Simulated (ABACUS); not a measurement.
Geometry relaxation of Au (part 1 of 2)

- system: Au (Fm-3m, 1 atom in the cell)
- method: Kohn-Sham DFT of a periodic cell, rPW86PBE, PseudoDojo NC SR 0.5 PBE standard, no spin polarisation (ABACUS 3.10.1)

The structure derives from an entry of the Crystallography Open Database.

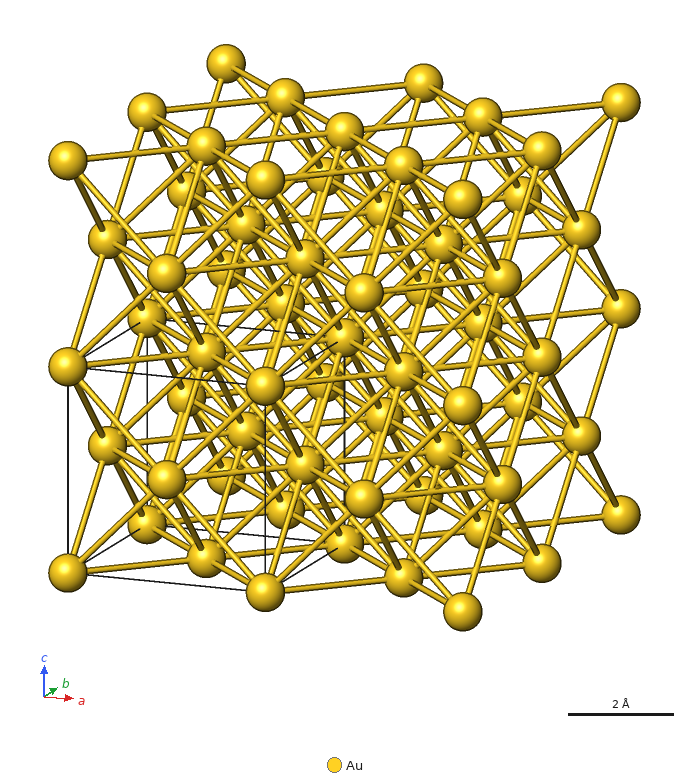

**Figure 1.** The structure as given in the input (ball-and-stick view of the cell 4 times as large as that of the calculation, set on its symmetry axes, repeated 2 × 2 × 2, seen slightly off an axis). Near neighbours in the crystal (not all of them lie inside the picture): Au has 12 Au at 2.88 Å.

### Results in brief

```tsv
quantity	value
outcome	converged
space group (tolerance 0.01 Å)	Fm-3m (225)
electrons treated	19
free energy	−4036.7802 eV
Fermi energy	18.030 eV
gap on the k-point mesh	none (metallic)
pressure	0.05 GPa
final volume	19.23 Å³
largest force (length of the vector) at the end	under 0.001 eV/Å
final cell	a = 3.007 Å, b = 3.007 Å, c = 3.007 Å, α = 60.00°, β = 60.00°, γ = 60.00°
hardware	4 threads of AMD EPYC (Zen 4), 16 GiB of memory available, shared host
```

### Notes

Spin–orbit coupling is left out, which matters for Au.

### The input
```python
"""Relaxation by an ASE optimiser with ABACUS as a small file-based calculator."""
import re
import subprocess
import spglib
from ase import Atoms
import numpy as np
from ase.calculators.calculator import Calculator, all_changes
from ase.filters import FrechetCellFilter
from ase.io import read
from ase.optimize import LBFGS
from ase.stress import full_3x3_to_voigt_6_stress
from ase.units import Bohr, GPa

atoms = read("Au.cif")
cell, frac, numbers = spglib.standardize_cell((atoms.cell[:], atoms.get_scaled_positions(), atoms.numbers), to_primitive=True, symprec=1e-4)
atoms = Atoms(numbers=numbers, cell=cell, scaled_positions=frac, pbc=True)  # the primitive cell
atoms = atoms[(-atoms.numbers).argsort(kind="stable")]  # ABACUS lists atoms element by element
pseudo = {'Au': 'Au.upf'}
orbital = {}
magmoms = None
kmesh = [9, 9, 9]
params = {
    'suffix': 'Au',
    'calculation': 'scf',
    'basis_type': 'pw',
    'pseudo_dir': './',
    'symmetry': 1,
    'dft_functional': 'GGA_X_RPW86+GGA_C_PBE',
    'ecutwfc': 76,
    'pseudo_rcut': 10,
    'nspin': 1,
    'nbands': 14,
    'ks_solver': 'dav',
    'smearing_method': 'fd',
    'smearing_sigma': 0.00367493,
    'scf_thr': 1e-08,
    'scf_nmax': 100,
    'mixing_type': 'broyden',
    'mixing_beta': 0.7,
    'cal_force': 1,
    'cal_stress': 1,
    'kpar': 4,
}


def write_input(atoms):
    symbols = atoms.get_chemical_symbols()
    elements = list(dict.fromkeys(symbols))
    lines = ["ATOMIC_SPECIES"] + [f"{e} {atoms.get_masses()[symbols.index(e)]:.4f} {pseudo[e]}" for e in elements]
    if orbital:
        lines += ["", "NUMERICAL_ORBITAL"] + [orbital[e] for e in elements]
    lines += ["", "LATTICE_CONSTANT", f"{1 / Bohr:.10f}", "", "LATTICE_VECTORS"]
    lines += [" ".join(f"{x:.10f}" for x in v) for v in atoms.cell]
    lines += ["", "ATOMIC_POSITIONS", "Direct"]
    for e in elements:
        lines += ["", e, "0.0", str(symbols.count(e))]
        for i, p in enumerate(atoms.get_scaled_positions(wrap=False)):
            if symbols[i] == e:
                mag = "" if magmoms is None else " mag " + " ".join(str(x) for x in (magmoms[i] if isinstance(magmoms[i], list) else [magmoms[i]]))
                lines.append(" ".join(f"{x:.10f}" for x in p) + " 1 1 1" + mag)
    open("STRU", "w").write("\n".join(lines) + "\n")
    open("KPT", "w").write("K_POINTS\n0\nGamma\n%d %d %d 0 0 0\n" % tuple(kmesh))
    open("INPUT", "w").write("INPUT_PARAMETERS\n" + "".join(f"{k:<20s}{v}\n" for k, v in params.items()))


class Abacus(Calculator):
    implemented_properties = ["energy", "free_energy", "forces", "stress"]

    def calculate(self, atoms=None, properties=("energy",), system_changes=all_changes):
        super().calculate(atoms, properties, system_changes)
        write_input(self.atoms)
        subprocess.run(['mpirun', '-np', '4', 'abacus'], check=True)
        log = open("OUT.Au/running_scf.log").read()
        if "charge density convergence is achieved" not in log:
            raise RuntimeError("SCF not converged")
        rows = lambda title, n: np.array([l.split()[-3:] for l in log.split(title)[-1].split("\n")[2:2 + n]], float)
        energy = float(re.findall(r"FINAL_ETOT_IS (\S+)", log)[-1])
        stress = -rows("TOTAL-STRESS", 3) / 10 * GPa  # ABACUS prints kbar, compression positive
        self.results = dict(energy=energy, free_energy=energy, forces=rows("TOTAL-FORCE", len(self.atoms)), stress=full_3x3_to_voigt_6_stress(stress))


atoms.calc = Abacus()
opt = LBFGS(FrechetCellFilter(atoms), logfile="opt.log", trajectory="relax.traj")
print("optimiser converged:", opt.run(fmax=0.01, steps=60))
```

### File Au.cif
```
data_Au
_cell_length_a 4.07000000
_cell_length_b 4.07000000
_cell_length_c 4.07000000
_cell_angle_alpha 90.00000000
_cell_angle_beta 90.00000000
_cell_angle_gamma 90.00000000
_space_group_name_H-M_alt 'Fm-3m'
_space_group_name_Hall '-F 4 2 3'
_space_group_IT_number 225
loop_
_space_group_symop_operation_xyz
'x,y,z'
'-x,-y,-z'
'-y,x,z'
'y,-x,-z'
'-x,-y,z'
'x,y,-z'
'y,-x,z'
'-y,x,-z'
'x,-y,-z'
'-x,y,z'
'-y,-x,-z'
'y,x,z'
'-x,y,-z'
'x,-y,z'
'y,x,-z'
'-y,-x,z'
'z,x,y'
'-z,-x,-y'
'z,-y,x'
'-z,y,-x'
'z,-x,-y'
'-z,x,y'
'z,y,-x'
'-z,-y,x'
'-z,x,-y'
'z,-x,y'
'-z,-y,-x'
'z,y,x'
'-z,-x,y'
'z,x,-y'
'-z,y,x'
'z,-y,-x'
'y,z,x'
'-y,-z,-x'
'x,z,-y'
'-x,-z,y'
'-y,z,-x'
'y,-z,x'
'-x,z,y'
'x,-z,-y'
'-y,-z,x'
'y,z,-x'
'-x,-z,-y'
'x,z,y'
'y,-z,-x'
'-y,z,x'
'x,-z,y'
'-x,z,-y'
'x,y+1/2,z+1/2'
'-x,-y+1/2,-z+1/2'
'-y,x+1/2,z+1/2'
'y,-x+1/2,-z+1/2'
'-x,-y+1/2,z+1/2'
'x,y+1/2,-z+1/2'
'y,-x+1/2,z+1/2'
'-y,x+1/2,-z+1/2'
'x,-y+1/2,-z+1/2'
'-x,y+1/2,z+1/2'
'-y,-x+1/2,-z+1/2'
'y,x+1/2,z+1/2'
'-x,y+1/2,-z+1/2'
'x,-y+1/2,z+1/2'
'y,x+1/2,-z+1/2'
'-y,-x+1/2,z+1/2'
'z,x+1/2,y+1/2'
'-z,-x+1/2,-y+1/2'
'z,-y+1/2,x+1/2'
'-z,y+1/2,-x+1/2'
'z,-x+1/2,-y+1/2'
'-z,x+1/2,y+1/2'
'z,y+1/2,-x+1/2'
'-z,-y+1/2,x+1/2'
'-z,x+1/2,-y+1/2'
'z,-x+1/2,y+1/2'
'-z,-y+1/2,-x+1/2'
'z,y+1/2,x+1/2'
'-z,-x+1/2,y+1/2'
'z,x+1/2,-y+1/2'
'-z,y+1/2,x+1/2'
'z,-y+1/2,-x+1/2'
'y,z+1/2,x+1/2'
'-y,-z+1/2,-x+1/2'
'x,z+1/2,-y+1/2'
'-x,-z+1/2,y+1/2'
'-y,z+1/2,-x+1/2'
'y,-z+1/2,x+1/2'
'-x,z+1/2,y+1/2'
'x,-z+1/2,-y+1/2'
'-y,-z+1/2,x+1/2'
'y,z+1/2,-x+1/2'
'-x,-z+1/2,-y+1/2'
'x,z+1/2,y+1/2'
'y,-z+1/2,-x+1/2'
'-y,z+1/2,x+1/2'
'x,-z+1/2,y+1/2'
'-x,z+1/2,-y+1/2'
'x+1/2,y,z+1/2'
'-x+1/2,-y,-z+1/2'
'-y+1/2,x,z+1/2'
'y+1/2,-x,-z+1/2'
'-x+1/2,-y,z+1/2'
'x+1/2,y,-z+1/2'
'y+1/2,-x,z+1/2'
'-y+1/2,x,-z+1/2'
'x+1/2,-y,-z+1/2'
'-x+1/2,y,z+1/2'
'-y+1/2,-x,-z+1/2'
'y+1/2,x,z+1/2'
'-x+1/2,y,-z+1/2'
'x+1/2,-y,z+1/2'
'y+1/2,x,-z+1/2'
'-y+1/2,-x,z+1/2'
'z+1/2,x,y+1/2'
'-z+1/2,-x,-y+1/2'
'z+1/2,-y,x+1/2'
'-z+1/2,y,-x+1/2'
'z+1/2,-x,-y+1/2'
'-z+1/2,x,y+1/2'
'z+1/2,y,-x+1/2'
'-z+1/2,-y,x+1/2'
'-z+1/2,x,-y+1/2'
'z+1/2,-x,y+1/2'
'-z+1/2,-y,-x+1/2'
'z+1/2,y,x+1/2'
'-z+1/2,-x,y+1/2'
'z+1/2,x,-y+1/2'
'-z+1/2,y,x+1/2'
'z+1/2,-y,-x+1/2'
'y+1/2,z,x+1/2'
'-y+1/2,-z,-x+1/2'
'x+1/2,z,-y+1/2'
'-x+1/2,-z,y+1/2'
'-y+1/2,z,-x+1/2'
'y+1/2,-z,x+1/2'
'-x+1/2,z,y+1/2'
'x+1/2,-z,-y+1/2'
'-y+1/2,-z,x+1/2'
'y+1/2,z,-x+1/2'
'-x+1/2,-z,-y+1/2'
'x+1/2,z,y+1/2'
'y+1/2,-z,-x+1/2'
'-y+1/2,z,x+1/2'
'x+1/2,-z,y+1/2'
'-x+1/2,z,-y+1/2'
'x+1/2,y+1/2,z'
'-x+1/2,-y+1/2,-z'
'-y+1/2,x+1/2,z'
'y+1/2,-x+1/2,-z'
'-x+1/2,-y+1/2,z'
'x+1/2,y+1/2,-z'
'y+1/2,-x+1/2,z'
'-y+1/2,x+1/2,-z'
'x+1/2,-y+1/2,-z'
'-x+1/2,y+1/2,z'
'-y+1/2,-x+1/2,-z'
'y+1/2,x+1/2,z'
'-x+1/2,y+1/2,-z'
'x+1/2,-y+1/2,z'
'y+1/2,x+1/2,-z'
'-y+1/2,-x+1/2,z'
'z+1/2,x+1/2,y'
'-z+1/2,-x+1/2,-y'
'z+1/2,-y+1/2,x'
'-z+1/2,y+1/2,-x'
'z+1/2,-x+1/2,-y'
'-z+1/2,x+1/2,y'
'z+1/2,y+1/2,-x'
'-z+1/2,-y+1/2,x'
'-z+1/2,x+1/2,-y'
'z+1/2,-x+1/2,y'
'-z+1/2,-y+1/2,-x'
'z+1/2,y+1/2,x'
'-z+1/2,-x+1/2,y'
'z+1/2,x+1/2,-y'
'-z+1/2,y+1/2,x'
'z+1/2,-y+1/2,-x'
'y+1/2,z+1/2,x'
'-y+1/2,-z+1/2,-x'
'x+1/2,z+1/2,-y'
'-x+1/2,-z+1/2,y'
'-y+1/2,z+1/2,-x'
'y+1/2,-z+1/2,x'
'-x+1/2,z+1/2,y'
'x+1/2,-z+1/2,-y'
'-y+1/2,-z+1/2,x'
'y+1/2,z+1/2,-x'
'-x+1/2,-z+1/2,-y'
'x+1/2,z+1/2,y'
'y+1/2,-z+1/2,-x'
'-y+1/2,z+1/2,x'
'x+1/2,-z+1/2,y'
'-x+1/2,z+1/2,-y'
loop_
_atom_site_label
_atom_site_type_symbol
_atom_site_symmetry_multiplicity
_atom_site_Wyckoff_symbol
_atom_site_fract_x
_atom_site_fract_y
_atom_site_fract_z
_atom_site_occupancy
Au1 Au 4 a 0.0000000000 0.0000000000 0.0000000000 1
```

### File INPUT
```
INPUT_PARAMETERS
suffix              Au
calculation         scf
basis_type          pw
pseudo_dir          ./
symmetry            1
dft_functional      GGA_X_RPW86+GGA_C_PBE
ecutwfc             76
pseudo_rcut         10
nspin               1
nbands              14
ks_solver           dav
smearing_method     fd
smearing_sigma      0.00367493
scf_thr             1e-08
scf_nmax            100
mixing_type         broyden
mixing_beta         0.7
cal_force           1
cal_stress          1
kpar                4
```

### File STRU
```
ATOMIC_SPECIES
Au 196.9666 Au.upf

LATTICE_CONSTANT
1.8897261258

LATTICE_VECTORS
0.0000000000 2.1262492480 2.1262492480
2.1262492480 0.0000000000 2.1262492480
2.1262492480 2.1262492480 0.0000000000

ATOMIC_POSITIONS
Direct

Au
0.0
1
0.0000000000 0.0000000000 -0.0000000000 1 1 1
```

### File KPT
```
K_POINTS
0
Gamma
9 9 9 0 0 0
```

Command:
```bash
OMP_NUM_THREADS=1 python run_abacus.py > log
```

### What the program printed
```
ABACUS v3.10.1

               Atomic-orbital Based Ab-initio Computation at UStc

 ------------------------------------------------------------------------------------

 READING GENERAL INFORMATION
                           global_out_dir = OUT.Au/
                           global_in_card = INPUT
                               pseudo_dir = ./
                              orbital_dir =
                                    DSIZE = 4
                                    GSIZE = 1

 READING UNITCELL INFORMATION
                                    ntype = 1
                  lattice constant (Bohr) = 1.88973
              lattice constant (Angstrom) = 1

 READING ATOM TYPE 1
                               atom label = Au
                      L=0, number of zeta = 1
                      L=1, number of zeta = 1
                      L=2, number of zeta = 1
             number of atom for this type = 1

                        TOTAL ATOM NUMBER = 1
DIRECT COORDINATES
    atom                   x                   y                   z     mag                  vx                  vy                  vz
taud_Au1            0.0000000000        0.0000000000        0.0000000000  0.0000        0.0000000000        0.0000000000        0.0000000000

                          Volume (Bohr^3) = 129.739
                             Volume (A^3) = 19.2253

 Lattice vectors: (Cartesian coordinate: in unit of a_0)
                   +0            +2.12625            +2.12625
             +2.12625                  +0            +2.12625
             +2.12625            +2.12625                  +0
 Reciprocal vectors: (Cartesian coordinate: in unit of 2 pi/a_0)
            -0.235156           +0.235156           +0.235156
            +0.235156           -0.235156           +0.235156
            +0.235156           +0.235156           -0.235156
 The esolver type has been set to : ksdft_pw

                PAO radial cut off (Bohr) = 10

 Read in pseudopotential file is Au.upf
                     pseudopotential type = NC
          exchange-correlation functional = PBE
                 nonlocal core correction = 1
                        valence electrons = 19
                                     lmax = 3
                           number of zeta = 4
                     number of projectors = 7
                           L of projector = 0
                           L of projector = 0
                           L of projector = 1
                           L of projector = 1
                           L of projector = 2
                           L of projector = 2
                           L of projector = 3
 XC functional updated to : GGA_X_RPW86+GGA_C_PBE
          exchange-correlation functional = GGA_X_RPW86+GGA_C_PBE
     initial pseudo atomic orbital number = 10

 SETUP THE ELECTRONS NUMBER
            electron number of element Au = 19
      total electron number of element Au = 19
            AUTOSET number of electrons:  = 19
                           occupied bands = 10
                                   NBANDS = 14
                                   NLOCAL = 9

%%%%%%%%%%%%%%%%%%%%%%%%%%%%%%%%%%%%%%%%%%%%%%%%%%%%%%%%%%%%%%%%%%%%%%%%%%%%%%%%%%%%%%%%%%%%%%%%%%%%%%%%%%
 Warning: the number of valence electrons in pseudopotential > 11 for Au: [Xe] 4f14 5d10 6s1
 Pseudopotentials with additional electrons can yield (more) accurate outcomes, but may be less efficient.
 If you're confident that your chosen pseudopotential is appropriate, you can safely ignore this warning.
%%%%%%%%%%%%%%%%%%%%%%%%%%%%%%%%%%%%%%%%%%%%%%%%%%%%%%%%%%%%%%%%%%%%%%%%%%%%%%%%%%%%%%%%%%%%%%%%%%%%%%%%%%

 SETUP THE PLANE WAVE BASIS
 energy cutoff for charge/potential (unit:Ry) = 304
            fft grid for charge/potential = [ 32, 32, 32 ]
                        fft grid division = [ 1, 1, 1 ]
        big fft grid for charge/potential = [ 32, 32, 32 ]
                                     nbxx = 32768
                                     nrxx = 32768

 SETUP PLANE WAVES FOR CHARGE/POTENTIAL
                    number of plane waves = 11575
                         number of sticks = 673

 PARALLEL PW FOR CHARGE/POTENTIAL
     PROC   COLUMNS(POT)             PW
        1            673          11575
 --------------- sum -------------------
        1            673          11575
                            number of |g| = 167
                                  max |g| = 27.2068
                                  min |g| = 0

----------- Double Check Mixing Parameters Begin ------------
mixing_type: broyden
mixing_beta: 0.7
mixing_gg0: 1
mixing_gg0_min: 0.1
mixing_ndim: 8
----------- Double Check Mixing Parameters End ------------
```
